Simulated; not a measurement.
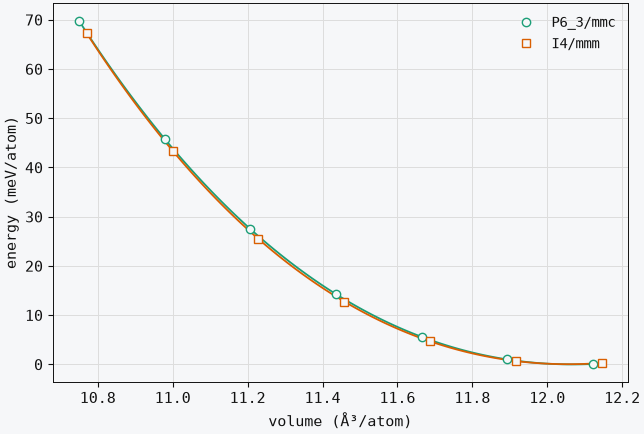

Calculation: plane-wave DFT, no spin polarisation; energies at scaled volumes of the given cell, shape and fractions fixed, counted from the fit's minimum, third-order Birch-Murnaghan fit. Level: HSE06.

| setting | value |
| --- | --- |
| occupations | Fermi–Dirac |
| smearing width | 0.05 eV |
| potentials | built-in PAW |
| wave cutoff | 420 eV |
| density cutoff | 1680 eV |

Figure. Energy against volume, with one curve for each structure, for Cu. Each energy curve has its own zero, so the curves don't rank the structures.

Settings that differ: P6_3/mmc: k mesh 8×8×4; I4/mmm: k mesh 8×8×8.

The fitted equilibrium volumes, smallest first, are I4/mmm 12.056, P6_3/mmc 12.068 Å³/atom. The fitted bulk moduli, smallest first, are I4/mmm 123.3, P6_3/mmc 124.9 GPa.

Caveats: coarse k mesh; the atomic fractions, and in a volume scan the shape, are frozen while scaling, which makes layered, chain and framework solids too stiff.

Timing: of two timed runs behind this (HSE06 equation of state), the shorter took 2.4 min of wall time and the longer 2.6 min, on 2 threads of AMD EPYC 7R13 (Zen 3). The hosts were shared, so the times are rough. The program was a development build.
